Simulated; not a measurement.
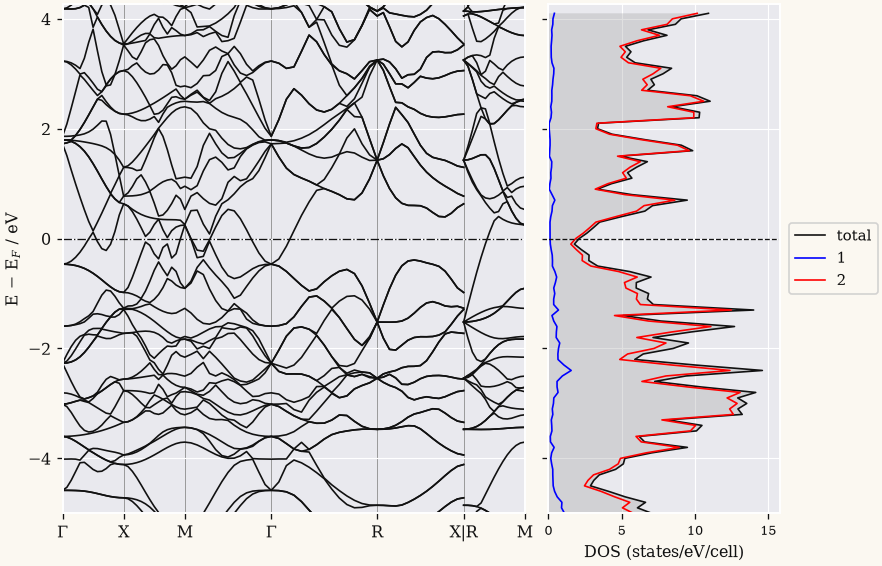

Band structure and density of states. Energies are counted from the Fermi level. The partial curves are projected on Löwdin-orthogonalised atomic shells.

The material is W, space group Pm-3n (No. 223), 8 atoms in the cell.

Computed with an electronic-structure code: DFT r2SCAN, scalar-relativistic, plane waves, PAW, no spin polarisation, 8×8×8 k mesh, 500 eV cutoff, Gaussian smearing of 0.1 eV.

### The numbered curves are projections. Which is which? The candidates: W 5d, W 6s.

1 is W 6s; 2 is W 5d.

### Metal, semiconductor or insulator?

A metal: 2 bands cross the Fermi level along this path.

Spin-orbit coupling is left out, which matters for W.

The r2SCAN single point behind this (8 atoms in its input) took 61 s (wall time) on 2 threads of Intel Xeon 6975P-C (Granite Rapids), with a peak memory of 1.1 GiB. The host was shared, so the time is rough. The program was a development build.
